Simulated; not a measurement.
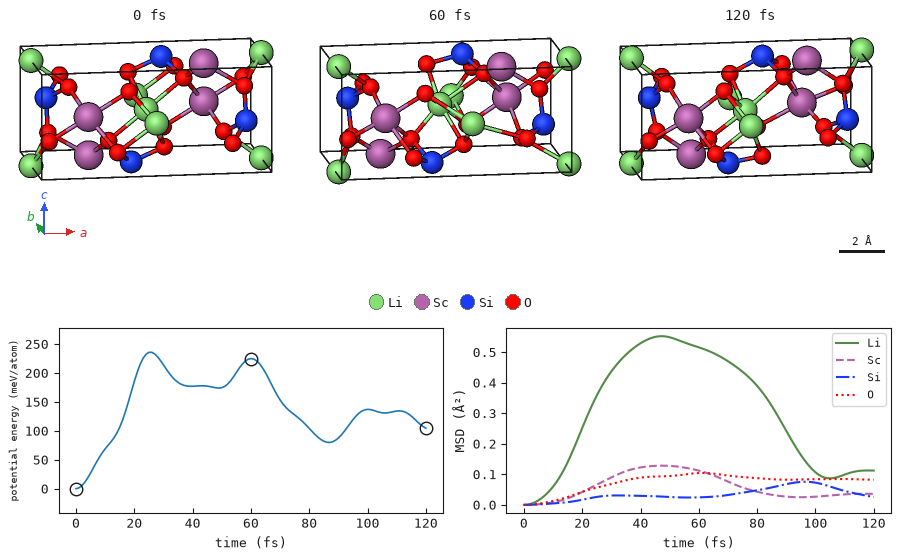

Molecular dynamics of LiScSiO$_{4}$ with a Li vacancy (27 atoms in the cell), 120 fs long. Frames and the history of the run. A ball-and-stick model of the simulation cell, seen from a free direction. Bonds to atoms that aren't drawn are left out.

The calculation used DFT LDA, scalar-relativistic, plane waves, PAW. Settings: plane-wave cutoff 420 eV; k-point mesh 1 × 2 × 2; Fermi-Dirac smearing 0.05 eV; Nosé-Hoover thermostat (NVT); set temperature 1200 K; time step 1 fs; thermostat time 5.0 fs.

Q: What do the frames and curves show?

A: Over the second half the temperature averages 1184 K (spread ±156 K). The potential energy in the second half lies on average 131 meV per atom above the first frame. Root-mean-square distances from the starting positions over the second half, with the common drift of all atoms taken out: Li 0.52 Å, O 0.30 Å, Si 0.22 Å, Sc 0.22 Å. Against the typical shortest distance between atoms in the first frame, about 1.7 Å, the Li atoms make wide excursions, while the Sc and Si and O atoms stay at their sites; the run is too short to say whether this is diffusion. The conserved quantity stays between −0.0013 and 0.57 meV per atom of its start. A straight-line fit has a slope that amounts to +0.016 meV per atom over 120 fs (under 0.1 % of the mean kinetic energy), and the ripple about it is 0.4 % of the kinetic energy's fluctuation. With a drift under 2 % and a ripple under 7 %, the integration is accurate. The thermostat's time constant is so short that it disturbs the motion.

Limits of the set-up: the cell has an odd number of electrons but was run without spin polarisation; the k-point mesh may be coarse for a cell with partly filled bands; the periodic images lie only 4.8 Å apart, so the values are limited by the cell's size.

Time and hardware: the LDA dynamics run behind this (27 atoms in its input) took 6.5 min on one thread of Intel Xeon 6975P-C (Granite Rapids). The command was `dft run input.yaml --threads 1 --pin off --max-ram 3072MiB --backend cpu --events-out ev --progress --plain --runs-dir out`. The host was shared, so the time is rough. The program was a development build.
